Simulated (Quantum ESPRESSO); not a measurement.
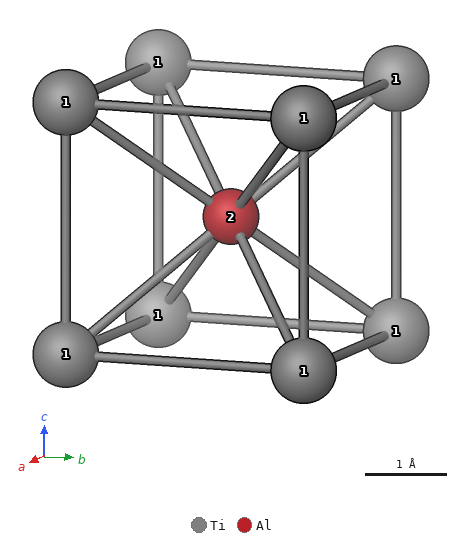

Figure 1. The starting structure (ball-and-stick view of the cell of the calculation, seen slightly off an axis; atoms are numbered from 1 in the order of the input). An atom can appear more than once, as a periodic image. Near neighbours in the periodic cell (some may lie outside the picture): Ti has 8 Al at 2.73 Å and 6 Ti at 3.12 to 3.18 Å; Al has 8 Ti at 2.73 Å.

**Geometry relaxation, with input and output: TiAl (part 1 of 2)**

TiAl (2 atoms in the cell), computed with Kohn-Sham DFT of a periodic cell, PBEsol, GBRV 1.5 PBEsol, no spin polarisation (Quantum ESPRESSO 7.5).

The structure derives from a Materials Project entry.

**The input**
```
&CONTROL
  calculation = 'relax'
  prefix = 'pwscf'
  outdir = './tmp'
  pseudo_dir = './pseudo'
  tprnfor = .true.
  tstress = .true.
  disk_io = 'low'
  nstep = 40
  forc_conv_thr = 0.0004
  etot_conv_thr = 1d-05
/
&SYSTEM
  ibrav = 0
  nat = 2
  ntyp = 2
  ecutwfc = 45
  ecutrho = 360
  nbnd = 13
  occupations = 'smearing'
  smearing = 'fd'
  degauss = 0.00367493
/
&ELECTRONS
  conv_thr = 4d-10
  electron_maxstep = 120
  mixing_beta = 0.5
/
&IONS
  ion_dynamics = 'bfgs'
/
ATOMIC_SPECIES
Ti    47.8670 ti_pbesol_v1.4.uspp.F.UPF
Al    26.9815 al_pbesol_v1.uspp.F.UPF
CELL_PARAMETERS angstrom
   3.1154827200    0.0000000000    0.0000000000
   0.0000000000    3.1790640000    0.0000000000
   0.0000000000    0.0000000000    3.1790640000
ATOMIC_POSITIONS angstrom
Ti     0.0000000000    0.0000000000    0.0000000000
Al     1.5577413600    1.5895320000    1.5895320000
K_POINTS automatic
8 8 8 0 0 0
```

Machine: 2 threads of Intel Xeon (Sapphire Rapids), 192 GiB of memory available, shared host.

Run as:
```bash
OMP_NUM_THREADS=1 mpirun -n 2 pw.x -nk 2 -in pw.in > pw.out
```

**The program's output**
```
This program is part of the open-source Quantum ESPRESSO suite
     for quantum simulation of materials; please cite
         "P. Giannozzi et al., J. Phys.:Condens. Matter 21 395502 (2009);
         "P. Giannozzi et al., J. Phys.:Condens. Matter 29 465901 (2017);
         "P. Giannozzi et al., J. Chem. Phys. 152 154105 (2020);
          URL
     in publications or presentations arising from this work. More details at

     Message from routine setup:
     using ibrav=0 with symmetry is DISCOURAGED, use correct ibrav instead

     K-points division:     npool     =       2
     Subspace diagonalization in iterative solution of the eigenvalue problem:
     a serial algorithm will be used

     G-vector sticks info
     --------------------
     sticks:   dense  smooth     PW     G-vecs:    dense   smooth      PW
     Sum        1015     501    165                24491     8645    1591

     Using Slab Decomposition

     bravais-lattice index     =            0
     lattice parameter (alat)  =       5.8874  a.u.
     unit-cell volume          =     212.4812 (a.u.)^3
     number of atoms/cell      =            2
     number of atomic types    =            2
     number of electrons       =        15.00
     number of Kohn-Sham states=           13
     kinetic-energy cutoff     =      45.0000  Ry
     charge density cutoff     =     360.0000  Ry
     scf convergence threshold =      4.0E-10
     mixing beta               =       0.5000
     number of iterations used =            8  plain     mixing
     energy convergence thresh.=      1.0E-05
     force convergence thresh. =      4.0E-04
     Exchange-correlation= SLA  PW   PSX  PSC
                           (   1   4  10   8   0   0   0)
     nstep                     =           40

     celldm(1)=   5.887409  celldm(2)=   0.000000  celldm(3)=   0.000000
     celldm(4)=   0.000000  celldm(5)=   0.000000  celldm(6)=   0.000000

     crystal axes: (cart. coord. in units of alat)
               a(1) = (   1.000000   0.000000   0.000000 )
               a(2) = (   0.000000   1.020408   0.000000 )
               a(3) = (   0.000000   0.000000   1.020408 )

     reciprocal axes: (cart. coord. in units 2 pi/alat)
               b(1) = (  1.000000  0.000000  0.000000 )
               b(2) = (  0.000000  0.980000  0.000000 )
               b(3) = (  0.000000  0.000000  0.980000 )

     PseudoPot. # 1 for Ti read from file:
     ti_pbesol_v1.4.uspp.F.UPF
     Pseudo is Ultrasoft + core correction, Zval = 12.0
     Generated by new atomic code, or converted to UPF format
     Using radial grid of  851 points,  6 beta functions with:
                l(1) =   0
                l(2) =   0
                l(3) =   1
                l(4) =   1
                l(5) =   2
                l(6) =   2
     Q(r) pseudized with  6 coefficients,  rinner =    1.000   1.000   1.000
                                                       1.000   1.000

     PseudoPot. # 2 for Al read from file:
     al_pbesol_v1.uspp.F.UPF
     Pseudo is Ultrasoft + core correction, Zval =  3.0
     Generated by new atomic code, or converted to UPF format
     Using radial grid of  893 points,  3 beta functions with:
                l(1) =   0
                l(2) =   1
                l(3) =   2
     Q(r) pseudized with  8 coefficients,  rinner =    0.900   0.900   0.900
                                                       0.900   0.900

     atomic species   valence    mass     pseudopotential
     Ti               12.00    47.86700     Ti( 1.00)
     Al                3.00    26.98150     Al( 1.00)

     16 Sym. Ops., with inversion, found

   Cartesian axes

     site n.     atom                  positions (alat units)
         1        Ti     tau(   1) = (   0.0000000   0.0000000   0.0000000  )
         2        Al     tau(   2) = (   0.5000000   0.5102041   0.5102041  )

     number of k points=    75  Fermi-Dirac smearing, width (Ry)=  0.0037
                       cart. coord. in units 2pi/alat
        k(    1) = (   0.0000000   0.0000000   0.0000000), wk =   0.0039062
        k(    2) = (   0.0000000   0.0000000   0.1225000), wk =   0.0156250
        k(    3) = (   0.0000000   0.0000000   0.2450000), wk =   0.0156250
        k(    4) = (   0.0000000   0.0000000   0.3675000), wk =   0.0156250
        k(    5) = (   0.0000000   0.0000000  -0.4900000), wk =   0.0078125
        k(    6) = (   0.0000000   0.1225000   0.1225000), wk =   0.0156250
        k(    7) = (   0.0000000   0.1225000   0.2450000), wk =   0.0312500
        k(    8) = (   0.0000000   0.1225000   0.3675000), wk =   0.0312500
        k(    9) = (   0.0000000   0.1225000  -0.4900000), wk =   0.0156250
        k(   10) = (   0.0000000   0.2450000   0.2450000), wk =   0.0156250
        k(   11) = (   0.0000000   0.2450000   0.3675000), wk =   0.0312500
        k(   12) = (   0.0000000   0.2450000  -0.4900000), wk =   0.0156250
        k(   13) = (   0.0000000   0.3675000   0.3675000), wk =   0.0156250
        k(   14) = (   0.0000000   0.3675000  -0.4900000), wk =   0.0156250
        k(   15) = (   0.0000000  -0.4900000  -0.4900000), wk =   0.0039062
        k(   16) = (   0.1250000   0.0000000   0.0000000), wk =   0.0078125
        k(   17) = (   0.1250000   0.0000000   0.1225000), wk =   0.0312500
        k(   18) = (   0.1250000   0.0000000   0.2450000), wk =   0.0312500
        k(   19) = (   0.1250000   0.0000000   0.3675000), wk =   0.0312500
        k(   20) = (   0.1250000   0.0000000  -0.4900000), wk =   0.0156250
        k(   21) = (   0.1250000   0.1225000   0.1225000), wk =   0.0312500
        k(   22) = (   0.1250000   0.1225000   0.2450000), wk =   0.0625000
        k(   23) = (   0.1250000   0.1225000   0.3675000), wk =   0.0625000
        k(   24) = (   0.1250000   0.1225000  -0.4900000), wk =   0.0312500
        k(   25) = (   0.1250000   0.2450000   0.2450000), wk =   0.0312500
        k(   26) = (   0.1250000   0.2450000   0.3675000), wk =   0.0625000
        k(   27) = (   0.1250000   0.2450000  -0.4900000), wk =   0.0312500
        k(   28) = (   0.1250000   0.3675000   0.3675000), wk =   0.0312500
        k(   29) = (   0.1250000   0.3675000  -0.4900000), wk =   0.0312500
        k(   30) = (   0.1250000  -0.4900000  -0.4900000), wk =   0.0078125
        k(   31) = (   0.2500000   0.0000000   0.0000000), wk =   0.0078125
        k(   32) = (   0.2500000   0.0000000   0.1225000), wk =   0.0312500
        k(   33) = (   0.2500000   0.0000000   0.2450000), wk =   0.0312500
        k(   34) = (   0.2500000   0.0000000   0.3675000), wk =   0.0312500
        k(   35) = (   0.2500000   0.0000000  -0.4900000), wk =   0.0156250
        k(   36) = (   0.2500000   0.1225000   0.1225000), wk =   0.0312500
        k(   37) = (   0.2500000   0.1225000   0.2450000), wk =   0.0625000
        k(   38) = (   0.2500000   0.1225000   0.3675000), wk =   0.0625000
        k(   39) = (   0.2500000   0.1225000  -0.4900000), wk =   0.0312500
        k(   40) = (   0.2500000   0.2450000   0.2450000), wk =   0.0312500
        k(   41) = (   0.2500000   0.2450000   0.3675000), wk =   0.0625000
        k(   42) = (   0.2500000   0.2450000  -0.4900000), wk =   0.0312500
        k(   43) = (   0.2500000   0.3675000   0.3675000), wk =   0.0312500
        k(   44) = (   0.2500000   0.3675000  -0.4900000), wk =   0.0312500
        k(   45) = (   0.2500000  -0.4900000  -0.4900000), wk =   0.0078125
        k(   46) = (   0.3750000   0.0000000   0.0000000), wk =   0.0078125
        k(   47) = (   0.3750000   0.0000000   0.1225000), wk =   0.0312500
        k(   48) = (   0.3750000   0.0000000   0.2450000), wk =   0.0312500
        k(   49) = (   0.3750000   0.0000000   0.3675000), wk =   0.0312500
        k(   50) = (   0.3750000   0.0000000  -0.4900000), wk =   0.0156250
        k(   51) = (   0.3750000   0.1225000   0.1225000), wk =   0.0312500
        k(   52) = (   0.3750000   0.1225000   0.2450000), wk =   0.0625000
        k(   53) = (   0.3750000   0.1225000   0.3675000), wk =   0.0625000
        k(   54) = (   0.3750000   0.1225000  -0.4900000), wk =   0.0312500
        k(   55) = (   0.3750000   0.2450000   0.2450000), wk =   0.0312500
        k(   56) = (   0.3750000   0.2450000   0.3675000), wk =   0.0625000
        k(   57) = (   0.3750000   0.2450000  -0.4900000), wk =   0.0312500
        k(   58) = (   0.3750000   0.3675000   0.3675000), wk =   0.0312500
        k(   59) = (   0.3750000   0.3675000  -0.4900000), wk =   0.0312500
        k(   60) = (   0.3750000  -0.4900000  -0.4900000), wk =   0.0078125
        k(   61) = (  -0.5000000   0.0000000   0.0000000), wk =   0.0039062
        k(   62) = (  -0.5000000   0.0000000   0.1225000), wk =   0.0156250
        k(   63) = (  -0.5000000   0.0000000   0.2450000), wk =   0.0156250
        k(   64) = (  -0.5000000   0.0000000   0.3675000), wk =   0.0156250
        k(   65) = (  -0.5000000   0.0000000  -0.4900000), wk =   0.0078125
        k(   66) = (  -0.5000000   0.1225000   0.1225000), wk =   0.0156250
        k(   67) = (  -0.5000000   0.1225000   0.2450000), wk =   0.0312500
        k(   68) = (  -0.5000000   0.1225000   0.3675000), wk =   0.0312500
        k(   69) = (  -0.5000000   0.1225000  -0.4900000), wk =   0.0156250
        k(   70) = (  -0.5000000   0.2450000   0.2450000), wk =   0.0156250
        k(   71) = (  -0.5000000   0.2450000   0.3675000), wk =   0.0312500
        k(   72) = (  -0.5000000   0.2450000  -0.4900000), wk =   0.0156250
        k(   73) = (  -0.5000000   0.3675000   0.3675000), wk =   0.0156250
        k(   74) = (  -0.5000000   0.3675000  -0.4900000), wk =   0.0156250
        k(   75) = (  -0.5000000  -0.4900000  -0.4900000), wk =   0.0039062

     Dense  grid:    24491 G-vectors     FFT dimensions: (  36,  40,  40)

     Smooth grid:     8645 G-vectors     FFT dimensions: (  25,  25,  25)

     Check: negative core charge=   -0.000008

     Initial potential from superposition of free atoms

     starting charge      13.9976, renormalised to      15.0000

     negative rho (up, down):  8.045E-04 0.000E+00
     Starting wfcs are   14 randomized atomic wfcs

     Self-consistent Calculation

     iteration #  1     ecut=    45.00 Ry     beta= 0.50
     Davidson diagonalization with overlap
     ethr =  1.00E-02,  avg # of iterations =  3.7

     negative rho (up, down):  1.070E-03 0.000E+00

     total energy              =    -125.65251199 Ry
     estimated scf accuracy    <       0.53675430 Ry

     iteration #  2     ecut=    45.00 Ry     beta= 0.50
     Davidson diagonalization with overlap
     ethr =  3.58E-03,  avg # of iterations =  2.8

     negative rho (up, down):  6.790E-04 0.000E+00

     total energy              =    -125.78127424 Ry
     estimated scf accuracy    <       0.33593520 Ry

     iteration #  3     ecut=    45.00 Ry     beta= 0.50
     Davidson diagonalization with overlap
     ethr =  2.24E-03,  avg # of iterations =  1.8

     negative rho (up, down):  5.860E-04 0.000E+00

     total energy              =    -125.84801336 Ry
     estimated scf accuracy    <       0.00591827 Ry

     iteration #  4     ecut=    45.00 Ry     beta= 0.50
     Davidson diagonalization with overlap
     ethr =  3.95E-05,  avg # of iterations =  3.3

     negative rho (up, down):  5.848E-04 0.000E+00

     total energy              =    -125.84985405 Ry
     estimated scf accuracy    <       0.00043584 Ry

     iteration #  5     ecut=    45.00 Ry     beta= 0.50
     Davidson diagonalization with overlap
     ethr =  2.91E-06,  avg # of iterations =  3.8

     negative rho (up, down):  5.690E-04 0.000E+00

     total energy              =    -125.84994645 Ry
     estimated scf accuracy    <       0.00007252 Ry

     iteration #  6     ecut=    45.00 Ry     beta= 0.50
     Davidson diagonalization with overlap
     ethr =  4.83E-07,  avg # of iterations =  2.3

     negative rho (up, down):  5.695E-04 0.000E+00

     total energy              =    -125.84996435 Ry
     estimated scf accuracy    <       0.00002303 Ry

     iteration #  7     ecut=    45.00 Ry     beta= 0.50
     Davidson diagonalization with overlap
     ethr =  1.54E-07,  avg # of iterations =  1.4

     negative rho (up, down):  5.695E-04 0.000E+00

     total energy              =    -125.84996712 Ry
     estimated scf accuracy    <       0.00000060 Ry

     iteration #  8     ecut=    45.00 Ry     beta= 0.50
     Davidson diagonalization with overlap
     ethr =  3.97E-09,  avg # of iterations =  2.8

     negative rho (up, down):  5.695E-04 0.000E+00

     total energy              =    -125.84996726 Ry
     estimated scf accuracy    <       0.00000001 Ry

     iteration #  9     ecut=    45.00 Ry     beta= 0.50
     Davidson diagonalization with overlap
     ethr =  7.54E-11,  avg # of iterations =  2.9

     negative rho (up, down):  5.694E-04 0.000E+00

     total energy              =    -125.84996726 Ry
     estimated scf accuracy    <          7.9E-09 Ry

     iteration # 10     ecut=    45.00 Ry     beta= 0.50
     Davidson diagonalization with overlap
     ethr =  5.24E-11,  avg # of iterations =  1.0

     negative rho (up, down):  5.694E-04 0.000E+00

     total energy              =    -125.84996726 Ry
     estimated scf accuracy    <          4.7E-09 Ry

     iteration # 11     ecut=    45.00 Ry     beta= 0.50
     Davidson diagonalization with overlap
     ethr =  3.12E-11,  avg # of iterations =  1.9

     negative rho (up, down):  5.694E-04 0.000E+00

     End of self-consistent calculation

          k = 0.0000 0.0000 0.0000 (  1061 PWs)   bands (ev):

   -44.9938 -21.3081 -21.3081 -21.2800   2.2330  10.1123  10.1599  13.3866
    13.4917  13.4917  15.9082  15.9082  16.4713

          k = 0.0000 0.0000 0.1225 (  1079 PWs)   bands (ev):

   -44.9915 -21.3344 -21.3058 -21.2777   2.4830   9.9583  10.2577  12.9794
    13.1399  13.5198  15.1134  16.5025  17.0094

          k = 0.0000 0.0000 0.2450 (  1091 PWs)   bands (ev):

   -44.9861 -21.3975 -21.3001 -21.2722   3.2109   9.1509  10.5427  12.3148
    12.5264  13.5888  14.3659  17.7496  18.2031

          k = 0.0000 0.0000 0.3675 (  1081 PWs)   bands (ev):

   -44.9806 -21.4599 -21.2943 -21.2667   4.3486   7.6487  10.8711  11.8322
    12.0660  13.6594  14.4543  18.5586  19.2640

          k = 0.0000 0.0000-0.4900 (  1092 PWs)   bands (ev):

   -44.9784 -21.4856 -21.2920 -21.2644   5.4862   6.3245  11.0239  11.6608
    11.9006  13.6892  14.6374  18.1991  21.1318

          k = 0.0000 0.1225 0.1225 (  1073 PWs)   bands (ev):

   -44.9893 -21.3332 -21.3305 -21.2755   2.7277   9.9957  10.1960  12.5283
    13.0602  13.3275  15.4500  15.8271  17.4896

          k = 0.0000 0.1225 0.2450 (  1086 PWs)   bands (ev):

   -44.9839 -21.3945 -21.3256 -21.2700   3.4388   9.2914  10.4195  11.9584
    12.5660  13.3407  14.6525  16.6831  18.5936

          k = 0.0000 0.1225 0.3675 (  1083 PWs)   bands (ev):

   -44.9784 -21.4564 -21.3194 -21.2645   4.5426   7.8210  10.8040  11.5880
    12.1307  13.4249  14.5184  17.6503  19.4263

          k = 0.0000 0.1225-0.4900 (  1094 PWs)   bands (ev):

   -44.9762 -21.4818 -21.3168 -21.2622   5.5922   6.5876  11.0966  11.3191
    11.9709  13.4626  14.6209  18.0248  19.5925

          k = 0.0000 0.2450 0.2450 (  1085 PWs)   bands (ev):

   -44.9785 -21.3897 -21.3843 -21.2646   4.0943   9.5729   9.7424  11.6307
    12.5752  12.9440  14.8053  15.9918  19.4780
```

The PBEsol relaxation behind this (2 atoms in its input) took 7.1 s of wall time on 2 MPI ranks of Intel Xeon Platinum 8488C (Sapphire Rapids). The machine was shared with other jobs.
